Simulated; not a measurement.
## Al4Ga12N15 (charge +2): geometry relaxation (part 3 of 3)

The same run, continued: Al4Ga12N15 (defect cell, 31 atoms in the cell, total charge +2); DFT PBE, scalar-relativistic, plane waves, PAW, spin-polarised; cutoff 420 eV, 2×2×2 k-mesh, Gaussian smearing of 0.01 eV, collinear spins. The structure derives from a Materials Project entry. It belongs to a series of runs on one base structure; here: N vacancy (site b), charge +2, atoms relaxed at the host's cell.

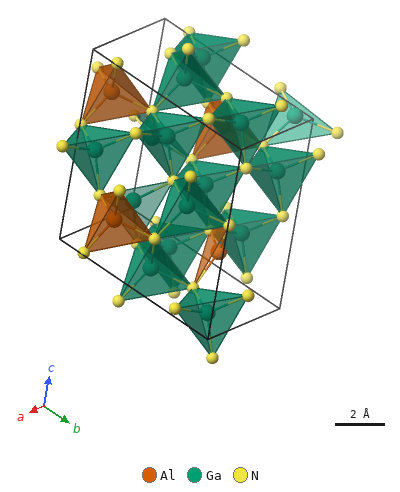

**Figure 1.** The geometry at step 3 of the log (polyhedral view of the cell of the calculation, seen slightly off an axis; polyhedra are completed across the faces of the cell).

File populations.tsv, continued:
```
24	N	0_2S	-	0.708390	0.706823
24	N	1_2P	-	2.152712	2.123545
25	N	0_2S	-	0.707973	0.706038
25	N	1_2P	-	2.153502	2.123199
26	N	0_2S	-	0.707973	0.706038
26	N	1_2P	-	2.153502	2.123199
27	N	0_2S	-	0.706271	0.705045
27	N	1_2P	-	2.186804	2.162134
28	N	0_2S	-	0.701476	0.701475
28	N	1_2P	-	2.188765	2.186043
29	N	0_2S	-	0.706147	0.704459
29	N	1_2P	-	2.194470	2.177876
30	N	0_2S	-	0.701476	0.701475
30	N	1_2P	-	2.188765	2.186043
```

Trajectory as extended XYZ (Å, eV, eV/Å), 5 frames, from step=1 to step=5:
```
31
Lattice="5.1897 0.0000 5.5320 5.1975 0.0000 -5.5323 -5.1936 6.3908 0.0001" Properties=species:S:1:pos:R:3:forces:R:3 step=1 energy=-53343.45501
Al    5.1659    1.5977   -1.7152   -0.3787   0.0000   1.0478
Al   -0.0050    4.7896    3.6908   -0.1383  -0.0708   0.1009
Al    5.1806    1.5977    3.6773    0.0643   0.0000  -0.1267
Al   -0.0011    4.7967   -1.8413   -0.1383   0.0708   0.1009
Ga    2.5804    1.5977    1.8323    1.3695   0.0000   0.1009
Ga    2.6016    4.7971    1.8579    0.0975   0.0534   0.1483
Ga    2.5928    1.5977   -3.6832   -0.1969   0.0000   0.0714
Ga    2.6055    4.7891   -3.6742    0.0975  -0.0534   0.1483
Ga    7.7987   -0.0026   -0.9351    0.0424  -0.0736  -0.0739
Ga    2.6012    3.1980    4.5972    0.0424   0.0736  -0.0739
Ga    2.5884   -0.0071   -0.9449    0.0756  -0.0826  -0.1529
Ga    2.5884    3.2025   -0.9449    0.0756   0.0826  -0.1529
Ga    5.1855   -0.0063    0.9321    0.0648   0.2072  -0.0146
Ga    5.1855    3.2018    0.9321    0.0648  -0.2072  -0.0146
Ga    5.2103    0.0136   -4.6273   -0.4628  -1.1334  -0.6454
Ga    0.0128    3.1818    0.9050   -0.4628   1.1334  -0.6454
N     0.6253    4.7721    1.8863    0.0731  -0.2679  -0.0322
N     5.8115    1.5977    1.8819   -0.0001   0.0000  -0.0385
N     0.6292    4.8142   -3.6458    0.0731   0.2679  -0.0322
N     5.8104   -0.0033   -0.9648    0.0463   0.0434  -0.1715
N     5.8104    3.1987   -0.9648    0.0463  -0.0434  -0.1715
N     5.7967    0.0092    4.5582    0.0595   0.2772   0.3363
N     0.6069    3.1863   -0.9739    0.0595  -0.2772   0.3363
N     3.2041    0.0013    0.9123   -0.4114   0.0960   0.0492
N     3.2041    3.1941    0.9123   -0.4114  -0.0960   0.0492
N     8.4351    0.0108    0.9226    0.2502   0.1629   0.0900
N     3.2454    3.1846   -4.6095    0.2502  -0.1629   0.0900
N     3.2498    1.5977    3.6681   -0.3543   0.0000  -0.1763
N    -1.9069    4.7923   -1.8403   -0.0305  -0.0145  -0.0035
N     3.2960    1.5977   -1.8507    0.1634   0.0000  -0.1396
N     3.2867    4.7940   -1.8405   -0.0305   0.0145  -0.0035
31
Lattice="5.1897 0.0000 5.5320 5.1975 0.0000 -5.5323 -5.1936 6.3908 0.0001" Properties=species:S:1:pos:R:3:forces:R:3 step=2 energy=-53343.85539
Al    5.1261    1.5977   -1.5953   -0.0642   0.0000   0.0423
Al   -0.0089    4.7902    3.6928   -0.0354  -0.0815  -0.1443
Al    5.1866    1.5977    3.6736    0.0469   0.0000   0.1588
Al   -0.0050    4.7960   -1.8393   -0.0354   0.0815  -0.1443
Ga    2.7192    1.5977    1.8305    0.4167   0.0000   0.0364
Ga    2.6044    4.8024    1.8663   -0.0656  -0.0536   0.0562
Ga    2.5812    1.5977   -3.6785    0.1814   0.0000  -0.0188
Ga    2.6083    4.7839   -3.6659   -0.0656   0.0536   0.0562
Ga    7.7980   -0.0063   -0.9368   -0.0720   0.0057  -0.0652
Ga    2.6005    3.2017    4.5955   -0.0720  -0.0057  -0.0652
Ga    2.5904   -0.0167   -0.9565   -0.0530  -0.0244   0.0313
Ga    2.5904    3.2121   -0.9565   -0.0530   0.0244   0.0313
Ga    5.1863    0.0026    0.9350    0.1576  -0.0995   0.0724
Ga    5.1863    3.1929    0.9350    0.1576   0.0995   0.0724
Ga    5.1641   -0.1066   -4.6898   -0.1467  -0.3115  -0.1677
Ga   -0.0334    3.3021    0.8424   -0.1467   0.3115  -0.1677
N     0.6344    4.7987    1.8966   -0.0918  -0.3554  -0.1141
N     5.8085    1.5977    1.8819   -0.1093   0.0000  -0.0415
N     0.6383    4.7875   -3.6356   -0.0918   0.3554  -0.1141
N     5.8160   -0.0200   -0.9502   -0.0911   0.2313  -0.1408
N     5.8160    3.2154   -0.9502   -0.0911  -0.2313  -0.1408
N     5.8059    0.0088    4.5393   -0.0846   0.0381   0.3422
N     0.6162    3.1866   -0.9927   -0.0846  -0.0381   0.3422
N     3.2069   -0.0219    0.8973   -0.1553   0.2770   0.1477
N     3.2069    3.2173    0.8973   -0.1553  -0.2770   0.1477
N     8.4112    0.0117    0.9227    0.3538   0.0294   0.0254
N     3.2215    3.1837   -4.6093    0.3538  -0.0294   0.0254
N     3.2597    1.5977    3.6889   -0.1487   0.0000  -0.2368
N    -1.9051    4.7870   -1.8407    0.0053   0.0098  -0.0123
N     3.2768    1.5977   -1.8470    0.2343   0.0000  -0.0025
N     3.2885    4.7992   -1.8409    0.0053  -0.0098  -0.0123
31
Lattice="5.1897 0.0000 5.5320 5.1975 0.0000 -5.5323 -5.1936 6.3908 0.0001" Properties=species:S:1:pos:R:3:forces:R:3 step=3 energy=-53343.91551
Al    5.1171    1.5977   -1.5938   -0.0009   0.0000  -0.0729
Al   -0.0157    4.7819    3.6854   -0.0015  -0.0612  -0.1033
Al    5.1921    1.5977    3.6869    0.0432   0.0000   0.1139
Al   -0.0118    4.8044   -1.8467   -0.0015   0.0612  -0.1033
Ga    2.7754    1.5977    1.8390    0.0802   0.0000  -0.0123
Ga    2.6009    4.7943    1.8682   -0.0482  -0.0362   0.0221
Ga    2.5940    1.5977   -3.6802    0.1338   0.0000   0.0190
Ga    2.6048    4.7920   -3.6640   -0.0482   0.0362   0.0221
Ga    7.7909   -0.0064   -0.9405   -0.0711   0.0164  -0.0398
Ga    2.5934    3.2019    4.5918   -0.0711  -0.0164  -0.0398
Ga    2.5853   -0.0168   -0.9491   -0.0125   0.0109   0.0242
Ga    2.5853    3.2122   -0.9491   -0.0125  -0.0109   0.0242
Ga    5.2011   -0.0029    0.9401    0.0933  -0.0185   0.0023
Ga    5.2011    3.1983    0.9401    0.0933   0.0185   0.0023
Ga    5.1450   -0.1378   -4.7113   -0.0302  -0.0054  -0.0033
Ga   -0.0524    3.3332    0.8210   -0.0302   0.0054  -0.0033
N     0.6328    4.7831    1.8933   -0.0532  -0.1167  -0.0502
N     5.8137    1.5977    1.8906   -0.0743   0.0000  -0.0617
N     0.6367    4.8032   -3.6389   -0.0532   0.1167  -0.0502
N     5.8097   -0.0132   -0.9564   -0.0250   0.1077  -0.0196
N     5.8097    3.2086   -0.9564   -0.0250  -0.1077  -0.0196
N     5.8000   -0.0006    4.5435   -0.0129   0.0365   0.1485
N     0.6103    3.1960   -0.9885   -0.0129  -0.0365   0.1485
N     3.2155   -0.0156    0.9028   -0.0767   0.1106   0.0675
N     3.2155    3.2110    0.9028   -0.0767  -0.1106   0.0675
N     8.4123    0.0054    0.9206    0.1187   0.0074   0.0032
N     3.2226    3.1900   -4.6114    0.1187  -0.0074   0.0032
N     3.2642    1.5977    3.6946   -0.0479   0.0000  -0.1048
N    -1.9111    4.7893   -1.8400    0.0148   0.0019  -0.0024
N     3.2750    1.5977   -1.8442    0.0747   0.0000   0.0204
N     3.2825    4.7970   -1.8401    0.0148  -0.0019  -0.0024
31
Lattice="5.1897 0.0000 5.5320 5.1975 0.0000 -5.5323 -5.1936 6.3908 0.0001" Properties=species:S:1:pos:R:3:forces:R:3 step=4 energy=-53343.92628
Al    5.1172    1.5977   -1.6106    0.0110   0.0000  -0.0191
Al   -0.0175    4.7777    3.6802    0.0032   0.0118  -0.0143
Al    5.1974    1.5977    3.6962    0.0195   0.0000  -0.0053
Al   -0.0136    4.8086   -1.8519    0.0032  -0.0118  -0.0143
Ga    2.7931    1.5977    1.8416    0.0232   0.0000  -0.0132
Ga    2.5960    4.7896    1.8697    0.0014  -0.0039   0.0009
Ga    2.6049    1.5977   -3.6770   -0.0057   0.0000  -0.0098
Ga    2.5999    4.7967   -3.6625    0.0014   0.0039   0.0009
Ga    7.7850   -0.0044   -0.9446   -0.0041  -0.0015   0.0011
Ga    2.5875    3.1998    4.5877   -0.0041   0.0015   0.0011
Ga    2.5854   -0.0153   -0.9426    0.0009  -0.0112   0.0063
Ga    2.5854    3.2107   -0.9426    0.0009   0.0112   0.0063
Ga    5.2091   -0.0039    0.9376    0.0185   0.0188   0.0079
Ga    5.2091    3.1993    0.9376    0.0185  -0.0188   0.0079
Ga    5.1384   -0.1375   -4.7126   -0.0092   0.0235   0.0109
Ga   -0.0591    3.3329    0.8197   -0.0092  -0.0235   0.0109
N     0.6278    4.7748    1.8894    0.0127  -0.0036  -0.0056
N     5.8151    1.5977    1.8907   -0.0067   0.0000   0.0113
N     0.6317    4.8115   -3.6427    0.0127   0.0036  -0.0056
N     5.8062   -0.0068   -0.9621    0.0092   0.0096  -0.0009
N     5.8062    3.2023   -0.9621    0.0092  -0.0096  -0.0009
N     5.7999   -0.0011    4.5525    0.0004  -0.0160   0.0004
N     0.6102    3.1965   -0.9795    0.0004   0.0160   0.0004
N     3.2170   -0.0105    0.9085   -0.0256  -0.0065   0.0018
N     3.2170    3.2059    0.9085   -0.0256   0.0065   0.0018
N     8.4125    0.0031    0.9195   -0.0017   0.0002  -0.0008
N     3.2227    3.1924   -4.6125   -0.0017  -0.0002  -0.0008
N     3.2665    1.5977    3.6926   -0.0195   0.0000   0.0100
N    -1.9123    4.7904   -1.8391   -0.0183  -0.0003   0.0058
N     3.2763    1.5977   -1.8401    0.0036   0.0000  -0.0011
N     3.2812    4.7958   -1.8392   -0.0183   0.0003   0.0058
31
Lattice="5.1897 0.0000 5.5320 5.1975 0.0000 -5.5323 -5.1936 6.3908 0.0001" Properties=species:S:1:pos:R:3:forces:R:3 step=5 energy=-53343.92671
Al    5.1182    1.5977   -1.6149   -0.0010   0.0000  -0.0025
Al   -0.0181    4.7785    3.6791    0.0020  -0.0041  -0.0009
Al    5.1989    1.5977    3.6977   -0.0019   0.0000   0.0040
Al   -0.0142    4.8077   -1.8530    0.0020   0.0041  -0.0009
Ga    2.7994    1.5977    1.8412    0.0113   0.0000   0.0008
Ga    2.5958    4.7893    1.8700    0.0004  -0.0007   0.0013
Ga    2.6035    1.5977   -3.6768    0.0052   0.0000   0.0028
Ga    2.5997    4.7970   -3.6621    0.0004   0.0007   0.0013
Ga    7.7842   -0.0043   -0.9444   -0.0002  -0.0002  -0.0010
Ga    2.5867    3.1997    4.5879   -0.0002   0.0002  -0.0010
Ga    2.5854   -0.0160   -0.9418    0.0023   0.0005  -0.0012
Ga    2.5854    3.2114   -0.9418    0.0023  -0.0005  -0.0012
Ga    5.2109   -0.0032    0.9368    0.0009  -0.0052  -0.0026
Ga    5.2109    3.1986    0.9368    0.0009   0.0052  -0.0026
Ga    5.1375   -0.1346   -4.7112   -0.0027   0.0044   0.0037
Ga   -0.0600    3.3300    0.8211   -0.0027  -0.0044   0.0037
N     0.6280    4.7741    1.8884    0.0000   0.0026  -0.0004
N     5.8137    1.5977    1.8921    0.0021   0.0000  -0.0023
N     0.6319    4.8122   -3.6438    0.0000  -0.0026  -0.0004
N     5.8061   -0.0063   -0.9635    0.0023   0.0020   0.0013
N     5.8061    3.2017   -0.9635    0.0023  -0.0020   0.0013
N     5.7997   -0.0023    4.5533    0.0016   0.0051  -0.0004
N     0.6100    3.1977   -0.9788    0.0016  -0.0051  -0.0004
N     3.2171   -0.0112    0.9085   -0.0069   0.0011   0.0023
N     3.2171    3.2067    0.9085   -0.0069  -0.0011   0.0023
N     8.4113    0.0033    0.9199   -0.0038  -0.0011  -0.0004
N     3.2216    3.1921   -4.6122   -0.0038   0.0011  -0.0004
N     3.2663    1.5977    3.6937   -0.0023   0.0000  -0.0016
N    -1.9136    4.7900   -1.8386    0.0011   0.0008  -0.0011
N     3.2764    1.5977   -1.8400   -0.0074   0.0000  -0.0023
N     3.2800    4.7962   -1.8387    0.0011  -0.0008  -0.0011
```

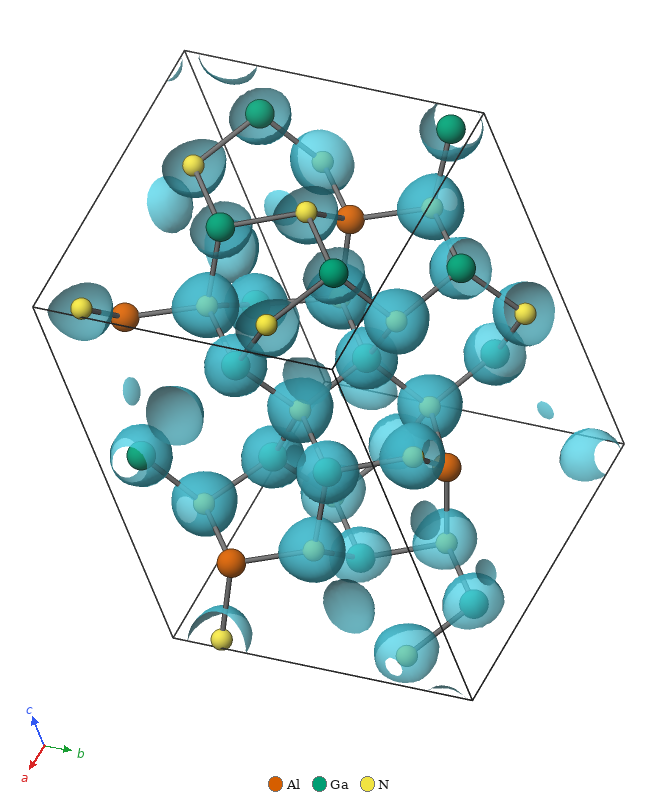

**Figure 2.** Isosurface of the valence pseudo-density at 1 e/Å³ (cyan), seen at an oblique angle. Sticks mark near contacts. The outline is the calculation cell. At this value the density breaks into separate islands; it holds about 65 % of the electrons treated as valence (semicore included). It is pinched off along the Al–N (1.86 Å), Ga–N (1.91 Å), Al–N (1.90 Å) and Ga–N (1.95 Å) contacts. On the grid the lowest density along these lines, outside the cores, is 0.61 e/Å³ (Al–N, 1.86 Å), 0.79 e/Å³ (Ga–N, 1.91 Å), 0.57 e/Å³ (Al–N, 1.90 Å) and 0.72 e/Å³ (Ga–N, 1.95 Å). The fields are those of the smooth PAW valence density.

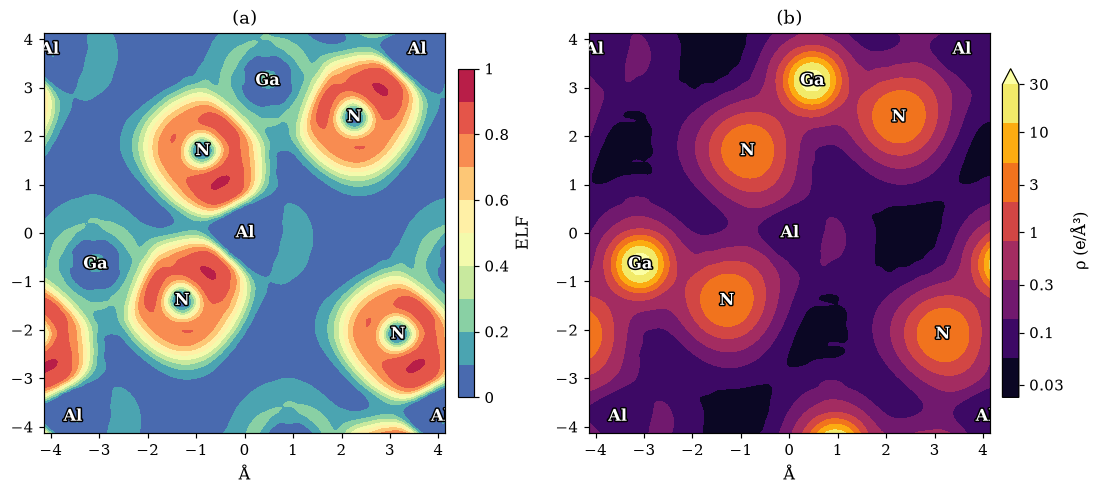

**Figure 3.** (a) ELF; (b) valence charge density (pseudo) on the (001) plane of the calculation cell. Atoms in the plane: Al, Ga and N. Al–N (1.90 Å): the density is about 0.68 e/Å³ at the midpoint; the ELF peaks at about 0.90 between the atoms (a polar covalent bond). Ga–N (1.95 Å): the density is about 0.74 e/Å³ at the midpoint; the ELF is about 0.45 at the midpoint. Ga–N (1.97 Å): ρ at the midpoint is about 0.71 e/Å³; the ELF is about 0.45 at the midpoint. Away from the nuclei the density in this plane falls to 0.02 e/Å³ at its lowest.

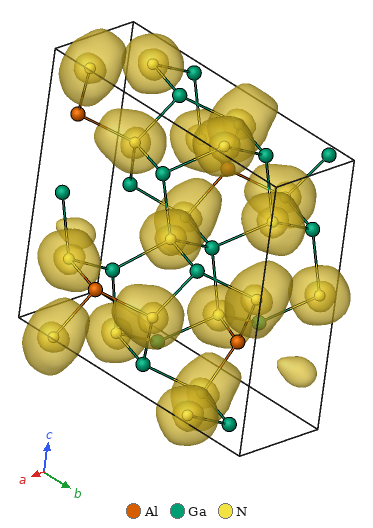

**Figure 4.** Isosurface of the ELF at 0.7 (yellow), seen slightly off an axis. Only the valence region is drawn (cores and ρ < 0.01 e/Å³ removed). Sticks mark near contacts. The outline is the calculation cell. Profiles from the grid: Al–N (1.86 Å): the ELF peaks at about 0.90 between the atoms, which marks a polar covalent bond. Ga–N (1.91 Å): the ELF is about 0.50 at the midpoint.

This output came from the following input.

Input file:
```yaml
crystal:
  lattice:
    - [5.1897059277, 0.0, 5.5320303085]
    - [5.1974839523, 0.0, -5.53228707]
    - [-5.19359494, 6.3908402211, 0.0001283807]
  atoms:
    - { symbol: Al, position: [0.4672050081, 0.7772313183, 0.25], spin: 0.25 }
    - { symbol: Al, position: [0.7080690567, 0.0409077038, 0.7494455278] }
    - { symbol: Al, position: [0.9563572417, 0.2916294248, 0.25] }
    - { symbol: Al, position: [0.2086235289, 0.541462176, 0.7505544722] }
    - { symbol: Ga, position: [0.5391619897, 0.2079349554, 0.25], spin: 0.25 }
    - { symbol: Ga, position: [0.7938270201, 0.4579736366, 0.750627803] }
    - { symbol: Ga, position: [0.0414837137, 0.7072520745, 0.25] }
    - { symbol: Ga, position: [0.2931992171, 0.9573458336, 0.749372197] }
    - { symbol: Ga, position: [0.6660317943, 0.83502986, -0.0004037892] }
    - { symbol: Ga, position: [0.9164355836, 0.0854336492, 0.5004037892] }
    - { symbol: Ga, position: [0.163182212, 0.3339762944, -0.0011051635] }
    - { symbol: Ga, position: [0.4142873754, 0.5850814579, 0.5011051635] }
    - { symbol: Ga, position: [0.5830424873, 0.4145294722, -0.000991396] }
    - { symbol: Ga, position: [0.8340338833, 0.6655208681, 0.500991396] }
    - { symbol: Ga, position: [0.0841515532, 0.9205653501, 0.0021347239], spin: 0.25 }
    - { symbol: Ga, position: [0.3320168293, 0.1684306262, 0.4978652761], spin: 0.25 }
    - { symbol: "N", position: [0.6041719336, 0.2631955226, 0.7467055917] }
    - { symbol: "N", position: [0.8547224261, 0.5145146622, 0.25] }
    - { symbol: "N", position: [0.1074663418, 0.7664899308, 0.7532944083] }
    - { symbol: "N", position: [0.471867723, 0.6462397887, -0.0005186272] }
    - { symbol: "N", position: [0.7223863502, 0.896758416, 0.5005186272] }
    - { symbol: "N", position: [0.9710670708, 0.1470997858, 0.0014336451] }
    - { symbol: "N", position: [0.2196334258, 0.3956661408, 0.4985663549] }
    - { symbol: "N", position: [0.3910905619, 0.2261644225, 0.0002015514] }
    - { symbol: "N", position: [0.6408890105, 0.4759628711, 0.4997984486] }
    - { symbol: "N", position: [0.8963810962, 0.729580808, 0.0016923458] }
    - { symbol: "N", position: [0.1446887504, 0.9778884622, 0.4983076542] }
    - { symbol: "N", position: [0.7696415069, 0.106583832, 0.25] }
    - { symbol: "N", position: [0.0248864749, 0.3575575247, 0.7498640578] }
    - { symbol: "N", position: [0.2749261519, 0.6094419518, 0.25] }
    - { symbol: "N", position: [0.5250224171, 0.8576934669, 0.7501359422] }
  host:
    lattice:
      - [5.19359494, 0.0, -0.0001283807]
      - [0.0, 3.1954201106, 0.0]
      - [-0.0038890123, 0.0, 5.5321586893]
    atoms:
      - { symbol: Al, position: [0.0005224615, 0.5, 0.6673119597] }
      - { symbol: Ga, position: [0.4991303626, 0.5, 0.3351907152] }
      - { symbol: Ga, position: [0.499192733, 0.0, 0.8312983422] }
      - { symbol: Ga, position: [0.9998066577, 0.0, 0.1662298083] }
      - { symbol: "N", position: [0.1193080174, 0.5, 0.3411965516] }
      - { symbol: "N", position: [0.1169919222, 0.0, 0.825306874] }
      - { symbol: "N", position: [0.620188951, 0.0, 0.1661594758] }
      - { symbol: "N", position: [0.6324589046, 0.5, 0.6673072733] }
total_charge: 2
basis:
  ecutwfc: 420
  xc_grid: 2
kpoints:
  mp_grid: { grid: [2, 2, 2], shift: [0.5, 0.5, 0.5] }
hamiltonian:
  xc: pbe
scf:
  occupations: { method: gaussian, width: 0.01 }
output:
  forces: true
  stress: false
  eigenvalues: true
  populations: true
  charged_corrections:
    defect_position: [0.35525228, 0.01405573, 0.25]
    epsilon: [[11.0354, 0.0, -0.0101], [0.0, 9.861, 0.0], [-0.0101, 0.0, 9.8862]]
  write_density: true
  write_potential: true
  elf: true
  volumetric_format: npy
magnetization:
  spin_polarized: true
relax:
  adjacent_minimum: "off"
  f_tol: 0.025
  max_steps: 45
```

Launched with:
```bash
dft run input.yaml --threads 4 --pin off --max-ram 10240MiB --backend cpu --events-out ev --progress --plain --runs-dir out
```

Summary:

| quantity | value |
| --- | --- |
| outcome | converged |
| electrons treated | 241 |
| free energy | −53343.9267 eV |
| Fermi energy | 9.203 eV |
| gap on the k-point mesh | 0.48 eV |
| net moment of the cell | 1.00 μB |
| integrated absolute moment | 1.03 μB |
| final volume | 367.24 Å³ |
| largest force (length of the vector) at the end | 0.011 eV/Å |
| hardware | 4 threads of AMD EPYC (Zen 5), 32 GiB of memory available, shared host |
| wall time | 32 s (CPU time 2 min) |
| peak memory | 1.5 GiB |

Notes:

The cell is charged and computed with a neutralising background, so its energy and pressure depend on the cell and aren't those of a real crystal.
